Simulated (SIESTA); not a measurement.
## Energy of TiTeSe along an even scaling of the cell

System: TiTeSe (3 atoms in the cell).
Method: Kohn-Sham DFT of a periodic cell, LDA, PseudoDojo 0.4 standard, converted to PSML, no spin polarisation (SIESTA 5.4.2).

The 7 runs differ only in the geometry, by an even scaling of the cell at fixed fractional positions. The structure derives from a Materials Project entry.

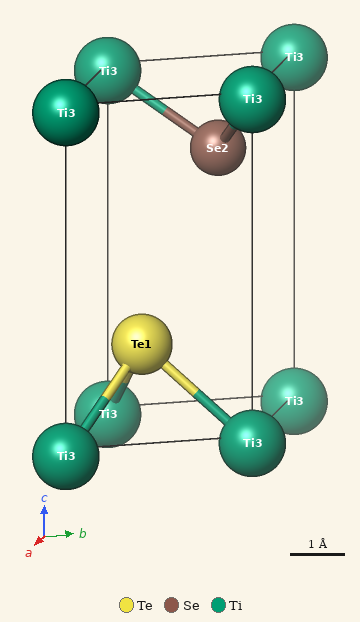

Figure 1. The structure of run 4 (ball-and-stick view of the cell of the calculation, seen slightly off an axis; atoms are numbered from 1 in the order of the input). An atom can appear more than once, as a periodic image.

### Input of run 4
```
SystemName                      TiTeSe
SystemLabel                     TiTeSe
NumberOfSpecies                 3
NumberOfAtoms                   3
%block ChemicalSpeciesLabel
  1  52 Te
  2  34 Se
  3  22 Ti
%endblock ChemicalSpeciesLabel

LatticeConstant                 1.0 Ang
%block LatticeVectors
     3.6851279116     0.0000000000     0.0000000000
    -1.8425639558     3.1914143876     0.0000000000
     0.0000000000     0.0000000000     6.6347506049
%endblock LatticeVectors
AtomicCoordinatesFormat         Fractional
%block AtomicCoordinatesAndAtomicSpecies
     0.6666666667     0.3333333333     0.2516679400  1  Te
     0.3333333333     0.6666666667     0.7696176800  2  Se
     0.0000000000     0.0000000000     0.9787153900  3  Ti
%endblock AtomicCoordinatesAndAtomicSpecies

%block kgrid.MonkhorstPack
    8   0   0  0.0
    0   8   0  0.0
    0   0   4  0.0
%endblock kgrid.MonkhorstPack
XC.Functional                   LDA
XC.Authors                      PW92
PAO.BasisSize                   DZP
PAO.EnergyShift                 0.003 Ry
Mesh.Cutoff                     800 Ry
OccupationFunction              FD
ElectronicTemperature           0.05 eV
MaxSCFIterations                120
SCF.MustConverge                false
SCF.Mixer.Method                Pulay
SCF.Mixer.Weight                0.25
SCF.Mixer.History               8
SCF.DM.Tolerance                5.0e-05
SCF.H.Tolerance                 1.0e-03 eV
WriteForces                     true
Charge.Mulliken                 end
BandLinesScale                  ReciprocalLatticeVectors
%block BandLines
    1    0.000000   0.000000   0.000000  \Gamma
   12    0.500000   0.000000   0.000000  M
    7    0.333333   0.333333   0.000000  K
   13    0.000000   0.000000   0.000000  \Gamma
    6    0.000000   0.000000   0.500000  A
   12    0.500000   0.000000   0.500000  L
    7    0.333333   0.333333   0.500000  H
   13    0.000000   0.000000   0.500000  A
    1    0.500000   0.000000   0.500000  L
    6    0.500000   0.000000   0.000000  M
    1    0.333333   0.333333   0.000000  K
    6    0.333333   0.333333   0.500000  H
%endblock BandLines
%block PAO.Basis
  Te 4
  n=5 0 2
    5.613 0.000
  n=5 1 2
    7.253 0.000
  n=4 2 2
    3.260 0.000
  n=5 2 1
    7.253
  Se 4
  n=4 0 2
    5.129 0.000
  n=4 1 2
    6.695 0.000
  n=3 2 2
    2.657 0.000
  n=4 2 1
    6.695
  Ti 5
  n=3 0 2
    3.157 0.000
  n=4 0 2
    8.686 0.000
  n=3 1 2
    3.575 0.000
  n=4 1 1
    8.686
  n=3 2 2
    6.229 0.000
%endblock PAO.Basis
```

Command:
```bash
siesta < TiTeSe.fdf > TiTeSe.out 2>&1
```

Lattice vectors (Å) and fractional positions of run 4:
```
   3.685128    0.000000    0.000000
  -1.842564    3.191414    0.000000
   0.000000    0.000000    6.634751
Te  0.666667  0.333333  0.251668
Se  0.333333  0.666667  0.769618
Ti  0.000000  0.000000  0.978715
```

Run 5 has the same physical settings and fractional positions; its lattice vectors (Å) are:
```
   3.709533    0.000000    0.000000
  -1.854767    3.212550    0.000000
   0.000000    0.000000    6.678691
```

### Results, with one run withheld

| run | volume per atom (Å³) | free energy per atom, from the lowest run given (meV) | pressure (GPa) |
| --- | --- | --- | --- |
| 1 | 24.449 | 1.04 | 1.19 |
| 2 | 24.970 | 0.00 | −0.51 |
| 3 | 25.490 | 4.20 | −2.03 |
| 4 | 26.010 | 13.09 | −3.41 |
| 5 | 26.530 | ? | ? |
| 6 | 27.050 | 43.03 | −5.72 |
| 7 | 27.571 | 63.22 | −6.69 |

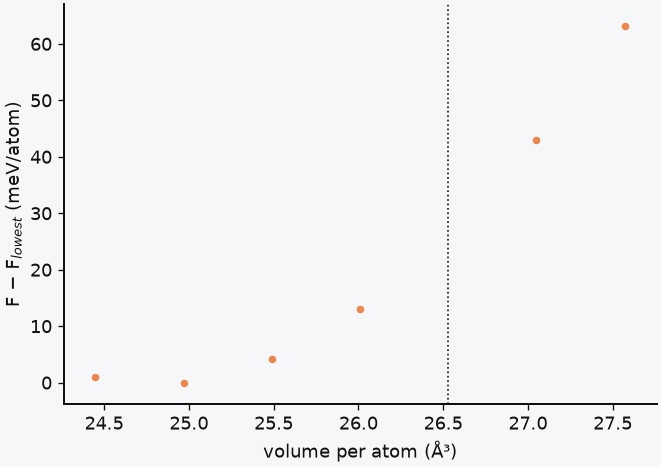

Figure 2. Free energy per atom of the runs given; the dotted line marks run 5.

Estimate the energy of run 5 from the others.

A cubic polynomial in V^(−2/3) (the Birch–Murnaghan form), fitted to the 6 runs given, misses them by at most 0.01 meV per atom. With x = V^(−2/3) − 0.11428 Å⁻², it reads F = 10.557 − 6568.4 x + 9.8954e+05 x² + 1.8637e+06 x³ (meV per atom). At run 5 it gives 26.19 meV per atom, and the run itself gives 26.18. The slope of the fit gives a pressure −dF/dV of −4.63 GPa there, and the run prints −4.63 GPa. The fit has its minimum at 24.806 Å³ per atom, where V d²F/dV² gives 80 GPa. Cell shape and fractional positions are held, so this is the stiffness under even scaling; the relaxed bulk modulus wasn't computed and can be far lower in a crystal of layers, chains or molecules like this one.

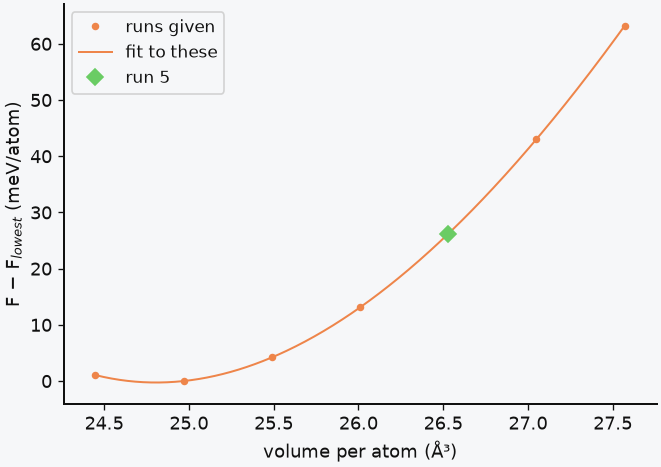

Figure 3. The fit and the withheld run.

### Some lines of the output (run 5)
```
[...]
outcell: Cell volume (Ang**3)        :     79.5904
stepf: Fermi-Dirac step function
siesta: Etot    =     -7758.635178
siesta: FreeEng =     -7758.641314
        iscf     Eharris(eV)        E_KS(eV)     FreeEng(eV)     dDmax    Ef(eV) dHmax(eV)
siesta: E_KS(eV) =            -7761.0573
siesta: E_KS - E_eggbox =     -7761.0573
siesta: Etot    =     -7761.057283
siesta: FreeEng =     -7761.066131
siesta:         Fermi =      -5.371984
siesta: Cell volume =         79.590373 Ang**3
    Orbital volume contribution        =           3.068716 eV
```

Notes: Points of doubt noted for this run: mulliken charges of long orbitals. With a small basis of atomic orbitals these values can differ much from converged plane-wave results.

Wall time of the runs with 3 atoms in the input: LDA single point (6 runs), 79 to 81 s each; LDA band structure, 83 s. They ran on one thread of Intel Xeon Platinum 8488C (Sapphire Rapids). This isn't a like-for-like benchmark. The hosts were shared, so the times are rough.
